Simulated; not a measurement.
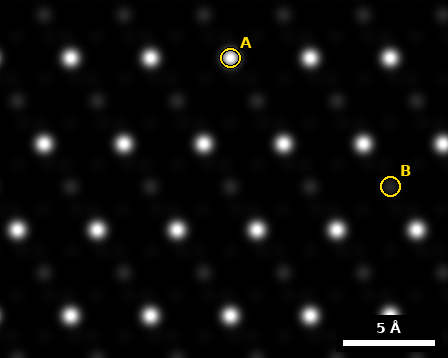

HAADF-like image of MnPtF$_{6}$ (R-3, No. 148) along [100]. Simulated incoherent Z contrast: every atom adds Z^1.7 spread by a probe of 0.78 Å full width; channelling and multiple scattering are left out. Structure used: the input geometry of an electronic-structure calculation (not necessarily at equilibrium).

```cif
data_structure
_symmetry_space_group_name_H-M 'R-3:H'
_symmetry_Int_Tables_number 148
_cell_length_a 5.0900
_cell_length_b 5.0900
_cell_length_c 14.2300
_cell_angle_alpha 90.000
_cell_angle_beta 90.000
_cell_angle_gamma 120.000
_cell_volume 319.28
loop_
_atom_site_label
_atom_site_type_symbol
_atom_site_symmetry_multiplicity
_atom_site_Wyckoff_symbol
_atom_site_fract_x
_atom_site_fract_y
_atom_site_fract_z
_atom_site_occupancy
F1 F 18 f 0.27100 0.95200 0.08000 1
Pt1 Pt 3 a 0.00000 0.00000 0.00000 1
Mn1 Mn 3 b 0.33333 0.66667 0.16667 1
```

Name the elements in each circled column.

A: Pt (1 Pt per 5.09 Å along the beam; the brightest kind). B: Mn (1 Mn per 5.09 Å along the beam; about 15 % of the brightest peak). Brightness is counted from the darkest point of the image.

Run time: the run behind this (8 atoms in its input) needed 11 s of wall time on 2 threads (processor not recorded). The program was a development build.
